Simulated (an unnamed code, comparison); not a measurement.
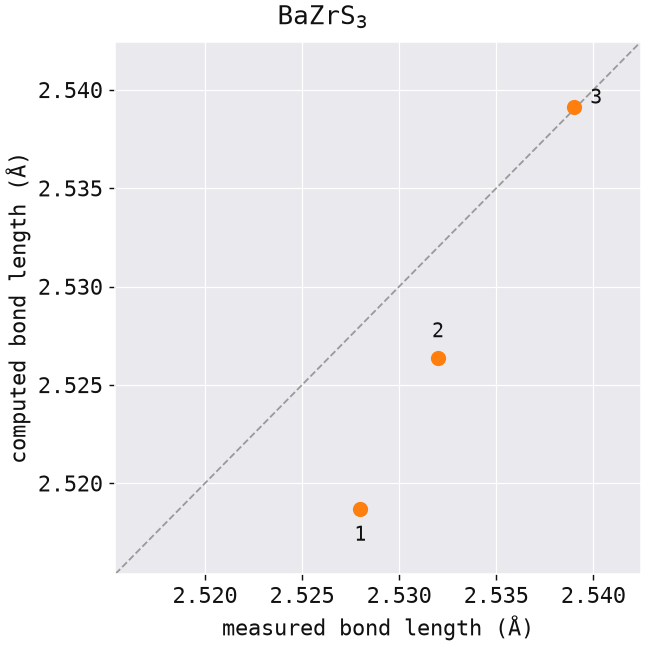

The plot gives the computed comparison of calculated and measured values of the bond length for BaZrS₃, space group Pnma (No. 62). The dashed line marks perfect agreement. Points: 1 = Zr-S(c) no.1; 2 = Zr-S(d) no.2; 3 = Zr-S(d) no.3.

Computed with the unnamed code: density functional and related methods for the ideal system with static nuclei, beside a published experiment.

```
                setting   value
measurement temperature   100 K
                 method  PBEsol
            wave cutoff  420 eV
                 k mesh   4x4x4
```

The measurement: single-crystal X-ray diffraction; bulk crystal.

How well does the calculation follow the measurement?

The mean deviation, computed less measured, is −0.005 Å and the mean absolute deviation 0.005 Å.

Which value is missed most?

The largest miss is that of Zr-S(c) no.1: 2.519 computed against 2.528 Å measured.

Notes kept with the whole set of runs made for this paper; some concern runs or levels that aren't shown here:
- Cells, moduli and phonons were computed without spin-orbit coupling.

Cost: 5 of the runs behind this (unnamed code; inputs of 20 atoms) took 17 s to 2.7 min of wall time each (median 2.4 min), on 8 threads of Intel Xeon at 2.5 GHz (Skylake/Cascade Lake). The hosts were shared with other jobs. The unnamed code was a development build.
